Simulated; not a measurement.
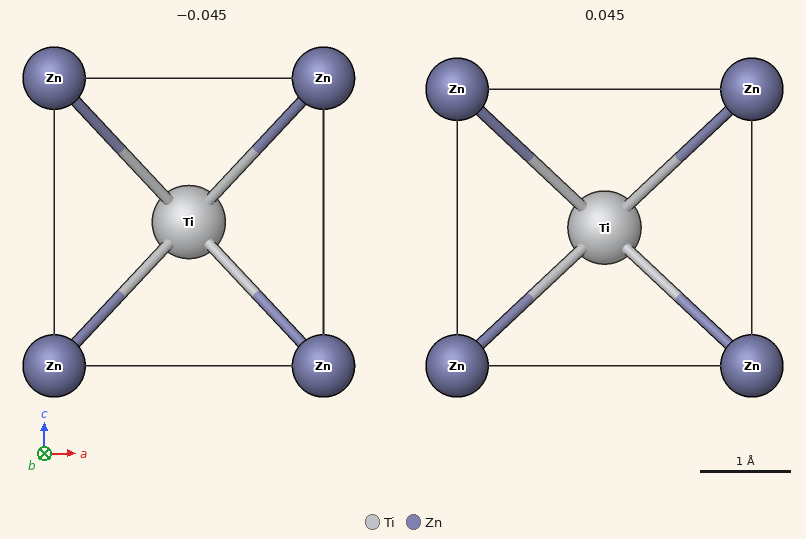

Crystalline TiZn (set up in Pm-3m), under uniaxial strain along a (b, c relaxed, atoms fixed by symmetry), with energies (extrapolated to zero smearing) counted from the relaxed crystal, which is the row at zero. The picture shows the first and the last member. A ball-and-stick model of the cell of the calculation, seen along the b axis.

Computed with an electronic-structure code: DFT PBE, scalar-relativistic, plane waves, PAW. Settings: plane-wave cutoff 420 eV; k-point mesh 14 × 14 × 14; occupations gaussian; smearing width 0.1 eV; no spin polarisation; force threshold 0.008 eV/Å.

| strain | energy (meV/atom) | a (Å) | b (Å) |
| --- | --- | --- | --- |
| −0.045 | 6.18 | 3.004 | 3.208 |
| −0.03 | ? | ? | ? |
| −0.015 | 0.58 | 3.098 | 3.165 |
| 0.0 | 0.00 | 3.145 | 3.145 |
| 0.015 | 0.52 | 3.193 | 3.125 |
| 0.03 | 2.01 | 3.240 | 3.105 |
| 0.045 | 4.20 | 3.287 | 3.085 |

> One row is withheld. What does the calculation give there?

A parabola through three neighbouring rows (−0.045, −0.015, 0.0) gives, with Lagrange weights, (0.3333)(6.18) + (1.0000)(0.58) + (−0.3333)(0.00) = 2.64 meV/atom. The calculation gives 2.61 meV/atom (a = 3.051 Å, b = 3.186 Å). The estimate is 0.03 meV/atom too high. From the first member to the last: Ti–Ti 3.004 → 3.287 Å, Ti–Ti 3.208 → 3.085 Å, Ti–Zn 2.721 → 2.731 Å.

The whole series:

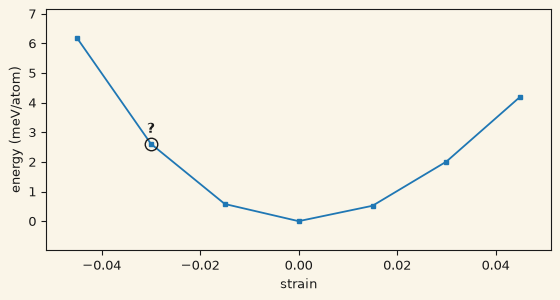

Wall times with 2 atoms in the input, where recorded: PBE single point, 3.5 s; PBE cell relaxation (6 runs), 38 to 43 s each. They ran on one thread (processor not recorded). Launch command: `dft run input.yaml --threads 1 --pin off --max-ram 1331MiB --backend cpu --events-out ev --progress --plain --runs-dir out`. Each time covers all that its run computed. The program was a development build.
